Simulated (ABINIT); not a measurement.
## Ce: optical-spectrum calculation (part 3 of 3)

Continued. System: Ce (Fm-3m, 1 atom in the cell). Method: Kohn-Sham DFT of a periodic cell, PBE, PseudoDojo NC SR PBE v0.4 lanthanides 3+ (4f in core; v0.4.1 standard for the other elements), spin-polarised (ABINIT 10.8.3); cutoff 653.07 eV, 10×10×10 k-mesh, Gaussian smearing of 0.2 eV, collinear spins. The structure derives from an entry of the Crystallography Open Database. The geometry was changed: volume scaled by 0.92.

Geometry of the input (Å; fractional positions):
```
0.0000  2.5099  2.5099
2.5099  0.0000  2.5099
2.5099  2.5099  0.0000
Ce 0.0000  0.0000  0.0000
```

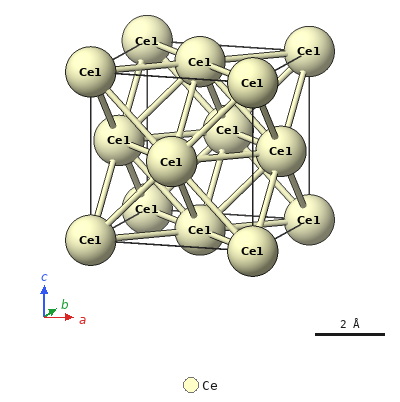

*The structure (ball-and-stick view of the cell 4 times as large as that of the calculation, set on its symmetry axes, seen slightly off an axis; atoms are numbered from 1 in the order of the input). An atom can appear more than once, as a periodic image.*

### Output, continued
```
 Real(R)+Recip(G) space primitive vectors, cartesian coordinates (Bohr,Bohr^-1):
 R(1)=  0.0000000  4.7429532  4.7429532  G(1)= -0.1054196  0.1054196  0.1054196
 R(2)=  4.7429532  0.0000000  4.7429532  G(2)=  0.1054196 -0.1054196  0.1054196
 R(3)=  4.7429532  4.7429532  0.0000000  G(3)=  0.1054196  0.1054196 -0.1054196
 Unit cell volume ucvol=  2.1339120E+02 bohr^3
 Angles (23,13,12)=  6.00000000E+01  6.00000000E+01  6.00000000E+01 degrees

 getcut: wavevector=  0.0000  0.0000  0.0000  ngfft=  30  30  30
         ecut(hartree)=     24.000   => boxcut(ratio)=   2.03034

--- Pseudopotential description ------------------------------------------------
- pspini: atom type   1  psp file is ./Ce.upf
  58.00000  11.00000  180302                  znucl, zion, pspdat
12 -101130 3 -1 1804                          pspcod,pspxc,lmax,lloc,mmax
     nproj     2     2     2     1

   4.05450979E+02                                ecore*ucvol(ha*bohr**3)
--------------------------------------------------------------------------------

================================================================================

--- !BeginCycle
iteration_state: {dtset: 1, }
solver: {iscf: 7, nstep: 80, nline: 4, wfoptalg: 0, }
tolerances: {tolvrs: 1.00E-12, }
...

     iter   Etot(hartree)      deltaE(h)  residm     vres2   difmagsph maxmagsph
 ETOT  1  -35.718097872236    -3.572E+01 4.925E-02 8.684E+00 7.787E-02 7.787E-02
 ETOT  2  -35.729101068549    -1.100E-02 3.229E-03 2.894E-01 4.446E-02 3.341E-02
 ETOT  3  -35.729218414427    -1.173E-04 1.172E-03 5.234E-02 1.866E-02 1.474E-02
 ETOT  4  -35.729251364249    -3.295E-05 5.161E-04 1.029E-02 1.368E-02 1.066E-03
 ETOT  5  -35.729253533967    -2.170E-06 2.109E-04 4.824E-04 1.449E-03 3.830E-04
 ETOT  6  -35.729253600053    -6.609E-08 1.407E-04 2.209E-05 3.870E-04 3.993E-06
 ETOT  7  -35.729253603545    -3.492E-09 4.727E-05 3.380E-06 6.387E-06 2.394E-06
 ETOT  8  -35.729253604218    -6.734E-10 4.437E-05 2.205E-07 2.700E-06 3.069E-07
 ETOT  9  -35.729253604265    -4.680E-11 3.017E-05 1.702E-09 9.221E-07 6.152E-07
 ETOT 10  -35.729253604265     7.105E-15 2.197E-05 2.225E-11 5.469E-07 6.829E-08
 ETOT 11  -35.729253604265     9.948E-14 1.876E-05 8.027E-13 5.397E-08 1.432E-08

 At SCF step   11       vres2   =  8.03E-13 < tolvrs=  1.00E-12 =>converged.

 Cartesian components of stress tensor (hartree/bohr^3)
  sigma(1 1)= -2.42099363E-04  sigma(3 2)=  0.00000000E+00
  sigma(2 2)= -2.42099363E-04  sigma(3 1)=  0.00000000E+00
  sigma(3 3)= -2.42099363E-04  sigma(2 1)=  0.00000000E+00

--- !ResultsGS
iteration_state: {dtset: 1, }
comment   : Summary of ground state results
lattice_vectors:
- [  0.0000000,   4.7429532,   4.7429532, ]
- [  4.7429532,   0.0000000,   4.7429532, ]
- [  4.7429532,   4.7429532,   0.0000000, ]
lattice_lengths: [   6.70755,    6.70755,    6.70755, ]
lattice_angles: [ 60.000,  60.000,  60.000, ] # degrees, (23, 13, 12)
lattice_volume:   2.1339120E+02
convergence: {deltae:  9.948E-14, res2:  8.027E-13, residm:  1.876E-05, diffor: null, }
etotal    :  -3.57292536E+01
entropy   :   0.00000000E+00
fermie    :   3.06074544E-01
cartesian_stress_tensor: # hartree/bohr^3
- [ -2.42099363E-04,   0.00000000E+00,   0.00000000E+00, ]
- [  0.00000000E+00,  -2.42099363E-04,   0.00000000E+00, ]
- [  0.00000000E+00,   0.00000000E+00,  -2.42099363E-04, ]
pressure_GPa:   7.1228E+00
xred      :
- [  0.0000E+00,   0.0000E+00,   0.0000E+00, Ce]
cartesian_forces: # hartree/bohr
- [ -0.00000000E+00,  -0.00000000E+00,  -0.00000000E+00, ]
force_length_stats: {min:   0.00000000E+00, max:   0.00000000E+00, mean:   0.00000000E+00, }
...

 Integrated electronic and magnetization densities in atomic spheres:
 ------------------------------------------------------------------------------------------------------------
 Radius=ratsph(iatom), smearing ratsm=  0.0000. Diff(up-dn)=approximate z local magnetic moment.
    Atom    Radius    up_density   dn_density  Total(up+dn)  Diff(up-dn)
    1 Ce   2.00000     3.125635     3.125635      6.251270    -0.000000
 ------------------------------------------------------------------------------------------------------------
  Sum:                 3.125635     3.125635      6.251270    -0.000000
 Total magnetization (from the atomic spheres):               -0.000000
 Total magnetization (exact up - dn):                          0.000000

================================================================================

 ----iterations are completed or convergence reached----

 Mean square residual over all n,k,spin=   21.471E-09; max=  18.756E-06
 reduced coordinates (array xred) for    1 atoms
       0.000000000000      0.000000000000      0.000000000000
 rms dE/dt=  0.0000E+00; max dE/dt=  0.0000E+00; dE/dt below (all hartree)
    1       0.000000000000      0.000000000000      0.000000000000

 cartesian coordinates (angstrom) at end:
    1      0.00000000000000     0.00000000000000     0.00000000000000

 cartesian forces (hartree/bohr) at end:
    1     -0.00000000000000    -0.00000000000000    -0.00000000000000
 frms,max,avg= 0.0000000E+00 0.0000000E+00   0.000E+00  0.000E+00  0.000E+00 h/b

 cartesian forces (eV/Angstrom) at end:
    1     -0.00000000000000    -0.00000000000000    -0.00000000000000
 frms,max,avg= 0.0000000E+00 0.0000000E+00   0.000E+00  0.000E+00  0.000E+00 e/A
 length scales=  6.707548689693  6.707548689693  6.707548689693 bohr
              =  3.549481905200  3.549481905200  3.549481905200 angstroms
 Fermi (or HOMO) energy (hartree) =   0.30607   Average Vxc (hartree)=  -0.38422
 Magnetization (Bohr magneton)=  2.59614739E-08
 Total spin up =  5.50000001E+00   Total spin down =  5.49999999E+00
 Eigenvalues (hartree) for nkpt= 110  k points, SPIN UP:
 kpt#   1, nband= 13, wtk=  0.00600, kpt= -0.0500 -0.1000  0.0000 (reduced coord)
  -0.96908   -0.30852   -0.30397   -0.30353    0.18914    0.34629    0.36487    0.36532
   0.44582    0.46300    0.64535    0.73164    0.77562
      occupation numbers for kpt#   1
   1.00000    1.00000    1.00000    1.00000    1.00000    0.00000    0.00000    0.00000
   0.00000    0.00000    0.00000    0.00000    0.00000
 prteigrs : prtvol=0 or 1, do not print more k-points.

 Eigenvalues (hartree) for nkpt= 110  k points, SPIN DOWN:
 kpt#   1, nband= 13, wtk=  0.00600, kpt= -0.0500 -0.1000  0.0000 (reduced coord)
  -0.96908   -0.30852   -0.30397   -0.30353    0.18914    0.34629    0.36487    0.36532
   0.44582    0.46300    0.64535    0.73164    0.77562
      occupation numbers for kpt#   1
   1.00000    1.00000    1.00000    1.00000    1.00000    0.00000    0.00000    0.00000
   0.00000    0.00000    0.00000    0.00000    0.00000
 prteigrs : prtvol=0 or 1, do not print more k-points.

--- !EnergyTerms
iteration_state     : {dtset: 1, }
comment             : Components of total free energy in Hartree
kinetic             :  8.46225991887118E+00
hartree             :  3.39795130044144E+00
xc                  : -8.17456867539065E+00
Ewald energy        : -2.92417135389581E+01
psp_core            :  1.90003608590233E+00
local_psp           : -1.44788339232932E+01
non_local_psp       :  2.40667135281512E+00
internal            : -3.57281974796119E+01
'-kT*entropy'       : -1.05612465314339E-03
total_energy        : -3.57292536042651E+01
total_energy_eV     : -9.72242520106265E+02
band_energy         : -3.11499518989759E+00
...

 Cartesian components of stress tensor (hartree/bohr^3)
  sigma(1 1)= -2.42099363E-04  sigma(3 2)=  0.00000000E+00
  sigma(2 2)= -2.42099363E-04  sigma(3 1)=  0.00000000E+00
  sigma(3 3)= -2.42099363E-04  sigma(2 1)=  0.00000000E+00

-Cartesian components of stress tensor (GPa)         [Pressure=  7.1228E+00 GPa]
- sigma(1 1)= -7.12280916E+00  sigma(3 2)=  0.00000000E+00
- sigma(2 2)= -7.12280916E+00  sigma(3 1)=  0.00000000E+00
- sigma(3 3)= -7.12280916E+00  sigma(2 1)=  0.00000000E+00

================================================================================
== DATASET  2 ==================================================================

--- !DatasetInfo
iteration_state: {dtset: 2, }
dimensions: {natom: 1, nkpt: 110, mband: 16, nsppol: 2, nspinor: 1, nspden: 2, mpw: 1239, }
cutoff_energies: {ecut:  24.0, pawecutdg:  -1.0, }
electrons: {nelect:   1.10000000E+01, charge:   0.00000000E+00, occopt:   7.00000000E+00, tsmear:   7.34986000E-03, }
meta: {optdriver: 0, ionmov: 0, optcell: 0, iscf: -3, paral_kgb: 0, }
...

 mkfilename : getden/=0, take file _DEN from output of DATASET   1.

 Exchange-correlation functional for the present dataset will be:
  GGA: Perdew-Burke-Ernzerhof functional - ixc=11
  J.P.Perdew, K.Burke, M.Ernzerhof, PRL 77, 3865 (1996)

 Real(R)+Recip(G) space primitive vectors, cartesian coordinates (Bohr,Bohr^-1):
 R(1)=  0.0000000  4.7429532  4.7429532  G(1)= -0.1054196  0.1054196  0.1054196
 R(2)=  4.7429532  0.0000000  4.7429532  G(2)=  0.1054196 -0.1054196  0.1054196
 R(3)=  4.7429532  4.7429532  0.0000000  G(3)=  0.1054196  0.1054196 -0.1054196
 Unit cell volume ucvol=  2.1339120E+02 bohr^3
 Angles (23,13,12)=  6.00000000E+01  6.00000000E+01  6.00000000E+01 degrees

 getcut: wavevector=  0.0000  0.0000  0.0000  ngfft=  30  30  30
         ecut(hartree)=     24.000   => boxcut(ratio)=   2.03034
--------------------------------------------------------------------------------

================================================================================

--- !BeginCycle
iteration_state: {dtset: 2, }
solver: {iscf: -3, nstep: 120, nline: 4, wfoptalg: 0, }
tolerances: {tolwfr: 1.00E-12, }
...

     iter   Etot(hartree)      deltaE(h)  residm     vres2   difmagsph maxmagsph

 SPIN UP channel
 Non-SCF case, kpt    1 ( -0.05000 -0.10000  0.00000), residuals and eigenvalues=
  7.07E-14  8.14E-13  4.14E-13  6.44E-13  7.94E-13  1.21E-13  8.22E-13  1.60E-13
  2.50E-13  1.88E-13  9.69E-14  2.52E-13  8.94E-13  1.10E-12  2.19E-10  4.90E-05
 -9.6908E-01 -3.0852E-01 -3.0397E-01 -3.0353E-01  1.8914E-01  3.4629E-01
  3.6487E-01  3.6532E-01  4.4582E-01  4.6300E-01  6.4535E-01  7.3164E-01
  7.7562E-01  7.8273E-01  8.9394E-01  1.1602E+00
 prteigrs : prtvol=0 or 1, do not print more k-points.

 SPIN DOWN channel
 Non-SCF case, kpt    1 ( -0.05000 -0.10000  0.00000), residuals and eigenvalues=
  7.07E-14  8.14E-13  4.14E-13  6.44E-13  7.94E-13  1.21E-13  8.22E-13  1.60E-13
  2.50E-13  1.88E-13  9.69E-14  2.52E-13  8.94E-13  1.10E-12  2.19E-10  4.90E-05
 -9.6908E-01 -3.0852E-01 -3.0397E-01 -3.0353E-01  1.8914E-01  3.4629E-01
  3.6487E-01  3.6532E-01  4.4582E-01  4.6300E-01  6.4535E-01  7.3164E-01
  7.7562E-01  7.8273E-01  8.9394E-01  1.1602E+00
 prteigrs : prtvol=0 or 1, do not print more k-points.

--- !ResultsGS
iteration_state: {dtset: 2, }
comment   : Summary of ground state results
lattice_vectors:
- [  0.0000000,   4.7429532,   4.7429532, ]
- [  4.7429532,   0.0000000,   4.7429532, ]
- [  4.7429532,   4.7429532,   0.0000000, ]
lattice_lengths: [   6.70755,    6.70755,    6.70755, ]
lattice_angles: [ 60.000,  60.000,  60.000, ] # degrees, (23, 13, 12)
lattice_volume:   2.1339120E+02
convergence: {deltae:  0.000E+00, res2:  0.000E+00, residm:  9.969E-13, diffor:  0.000E+00, }
etotal    :  -3.57292536E+01
entropy   :   0.00000000E+00
fermie    :   3.06074544E-01
cartesian_stress_tensor: null
pressure_GPa: null
xred      :
- [  0.0000E+00,   0.0000E+00,   0.0000E+00, Ce]
cartesian_forces: null
force_length_stats: {min: null, max: null, mean: null, }
...

 Integrated electronic and magnetization densities in atomic spheres:
 ------------------------------------------------------------------------------------------------------------
 Radius=ratsph(iatom), smearing ratsm=  0.0000. Diff(up-dn)=approximate z local magnetic moment.
    Atom    Radius    up_density   dn_density  Total(up+dn)  Diff(up-dn)
    1 Ce   2.00000     3.125635     3.125635      6.251270     0.000000
 ------------------------------------------------------------------------------------------------------------
  Sum:                 3.125635     3.125635      6.251270     0.000000
 Total magnetization (from the atomic spheres):                0.000000
 Total magnetization (exact up - dn):                          0.000000

================================================================================

 ----iterations are completed or convergence reached----

 Mean square residual over all n,k,spin=   37.399E-14; max=  99.687E-14
 reduced coordinates (array xred) for    1 atoms
       0.000000000000      0.000000000000      0.000000000000

 cartesian coordinates (angstrom) at end:
    1      0.00000000000000     0.00000000000000     0.00000000000000
 length scales=  6.707548689693  6.707548689693  6.707548689693 bohr
              =  3.549481905200  3.549481905200  3.549481905200 angstroms
 Eigenvalues (hartree) for nkpt= 110  k points, SPIN UP:
 kpt#   1, nband= 16, wtk=  0.00600, kpt= -0.0500 -0.1000  0.0000 (reduced coord)
  -0.96908   -0.30852   -0.30397   -0.30353    0.18914    0.34629    0.36487    0.36532
   0.44582    0.46300    0.64535    0.73164    0.77562    0.78273    0.89394    1.16015
      occupation numbers for kpt#   1
   1.00000    1.00000    1.00000    1.00000    1.00000    0.00000    0.00000    0.00000
   0.00000    0.00000    0.00000    0.00000    0.00000    0.00000    0.00000    0.00000
 prteigrs : prtvol=0 or 1, do not print more k-points.

 Eigenvalues (hartree) for nkpt= 110  k points, SPIN DOWN:
 kpt#   1, nband= 16, wtk=  0.00600, kpt= -0.0500 -0.1000  0.0000 (reduced coord)
  -0.96908   -0.30852   -0.30397   -0.30353    0.18914    0.34629    0.36487    0.36532
   0.44582    0.46300    0.64535    0.73164    0.77562    0.78273    0.89394    1.16015
      occupation numbers for kpt#   1
   1.00000    1.00000    1.00000    1.00000    1.00000    0.00000    0.00000    0.00000
   0.00000    0.00000    0.00000    0.00000    0.00000    0.00000    0.00000    0.00000
 prteigrs : prtvol=0 or 1, do not print more k-points.

--- !EnergyTerms
iteration_state     : {dtset: 2, }
comment             : Components of total free energy in Hartree
kinetic             :  8.46225993868710E+00
hartree             :  3.39795130044144E+00
xc                  : -8.17456867539065E+00
Ewald energy        : -2.92417135389581E+01
psp_core            :  1.90003608590233E+00
local_psp           : -1.44788339232932E+01
non_local_psp       :  2.40667135567521E+00
internal            : -3.57281974569359E+01
'-kT*entropy'       : -1.05612465046039E-03
total_energy        : -3.57292535815864E+01
...

--- !EnergyTermsDC
iteration_state     : {dtset: 2, }
comment             : '"Double-counting" decomposition of free energy'
band_energy         : -3.11499518646774E+00
Ewald energy        : -2.92417135389581E+01
psp_core            :  1.90003608590233E+00
xc_dc               : -5.27152484009028E+00
internal            : -3.57281974796138E+01
'-kT*entropy'       : -1.05612465046039E-03
total_energy_dc     : -3.57292536042643E+01
...

================================================================================
== DATASET  3 ==================================================================

--- !DatasetInfo
iteration_state: {dtset: 3, }
dimensions: {natom: 1, nkpt: 110, mband: 12, nsppol: 2, nspinor: 1, nspden: 2, mpw: 1239, }
cutoff_energies: {ecut:  24.0, pawecutdg:  -1.0, }
electrons: {nelect:   1.10000000E+01, charge:   0.00000000E+00, occopt:   7.00000000E+00, tsmear:   7.34986000E-03, }
meta: {optdriver: 8, wfk_task: 7, }
...

 mkfilename : getwfk/=0, take file _WFK from output of DATASET   2.

 Exchange-correlation functional for the present dataset will be:
  GGA: Perdew-Burke-Ernzerhof functional - ixc=11
  J.P.Perdew, K.Burke, M.Ernzerhof, PRL 77, 3865 (1996)

--------------------------------------------------------------------------------

 Computation of velocity matrix elements (DDK)

 Parameters extracted from the Abinit header:
    ecut:     24.0
    nkpt:    4000
    mband:   16
    nsppol:  2
    nspinor: 1
    useylm:  0
    inclvkb: 2
    bmin: 1, bmax: 16
    Computing diagonal and off-diagonal matrix elements
    Between band index bmin: 1, bmax: 16

== END DATASET(S) ==============================================================
================================================================================

 -outvars: echo values of variables after computation  --------
            acell      6.7075486897E+00  6.7075486897E+00  6.7075486897E+00 Bohr
           etotal1    -3.5729253604E+01
           etotal2    -3.5729253604E+01
           etotal3     0.0000000000E+00
            fcart1    -0.0000000000E+00 -0.0000000000E+00 -0.0000000000E+00
            fcart3     0.0000000000E+00  0.0000000000E+00  0.0000000000E+00
            rprim      0.0000000000E+00  7.0710678120E-01  7.0710678120E-01
                       7.0710678120E-01  0.0000000000E+00  7.0710678120E-01
                       7.0710678120E-01  7.0710678120E-01  0.0000000000E+00
           strten1    -2.4209936260E-04 -2.4209936260E-04 -2.4209936260E-04
                       0.0000000000E+00  0.0000000000E+00  0.0000000000E+00
           strten3     0.0000000000E+00  0.0000000000E+00  0.0000000000E+00
                       0.0000000000E+00  0.0000000000E+00  0.0000000000E+00
 Calculation completed.
```

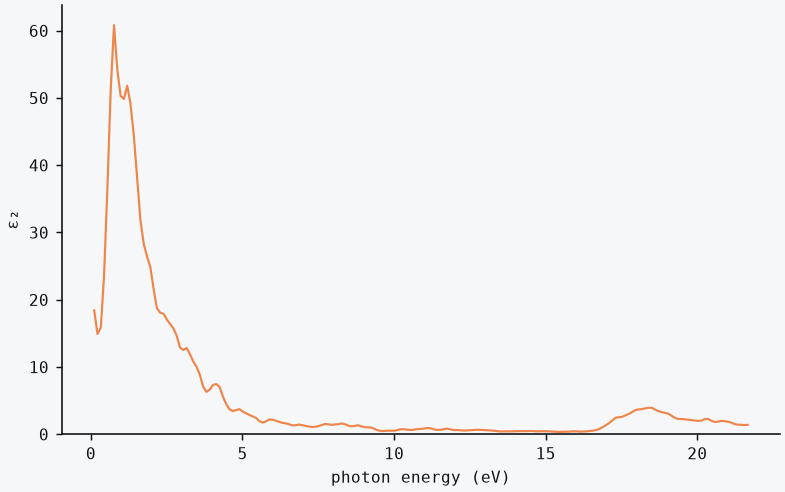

*Imaginary part of the dielectric function (first component that the program prints).*

The highest peak, 60.8, lies at 0.76 eV.

### Key numbers

```tsv
quantity	value
outcome	converged
space group (tolerance 0.01 Å)	Fm-3m (225)
electrons treated	11
free energy	−972.2425 eV
Fermi energy	8.329 eV
net moment of the cell	0.00 μB
pressure	7.12 GPa
largest force (length of the vector)	under 0.001 eV/Å
wall time	5 min
peak memory	2.7 GiB
```

Points of doubt noted for this run: no intraband term. The cell is under a pressure of 7.1 GPa at this level, so it is not at its volume of zero pressure.
